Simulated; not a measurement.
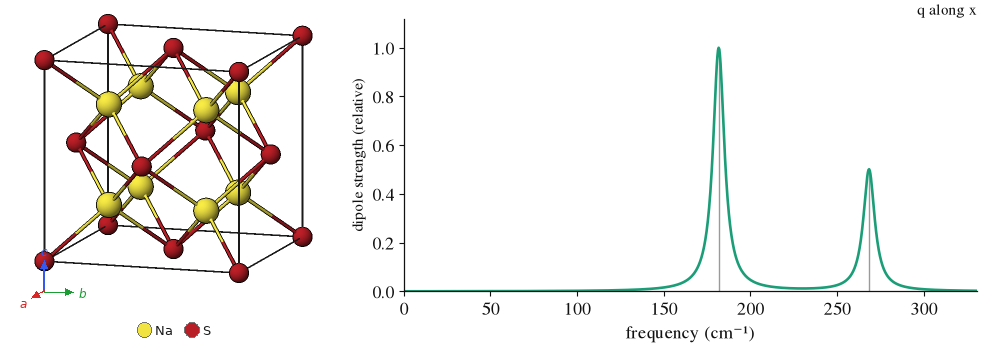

Method: optical phonons of an insulator on the approach to the zone centre along x, y and z with the field of polar modes, imaginary frequencies are negative; plane waves with PAW datasets. Level: PBE, no spin polarisation.

wave cutoff 420 eV; k mesh 8×8×8; occupations fixed; pressure −1 GPa.

Starting cell:
```yaml
crystal:
  lattice:
    - [0.00000, 3.32664, 3.32664]
    - [3.32664, 0.00000, 3.32664]
    - [3.32664, 3.32664, 0.00000]
  atoms:
    - { symbol: Na, position: [0.25000, 0.25000, 0.25000] }
    - { symbol: Na, position: [0.75000, 0.75000, 0.75000] }
    - { symbol: S, position: [0.00000, 0.00000, 0.00000] }
```

Caption: Polar optical modes, transverse and longitudinal, approaching the zone centre along x for Na₂S, space group Fm-3m (No. 225). Lines are broadened by Lorentzians of 8 cm⁻¹ full width; the spectrum is scaled to its strongest line. The conventional cell is drawn beside the plot.

The transverse (TO, twofold) lines lie at 181.7 and the longitudinal (LO) ones at 268.4 cm⁻¹, the same along x, y and z by the cubic symmetry.

The PBE phonon run behind this took 85 s (wall time) on one thread of Arm Neoverse V2, with a peak memory of 0.62 GiB. The command was `dft run input.yaml --threads 1 --pin off --max-ram 1228MiB --backend cpu --events-out ev --progress --plain --runs-dir out`. The host was shared, and the program was a development build.
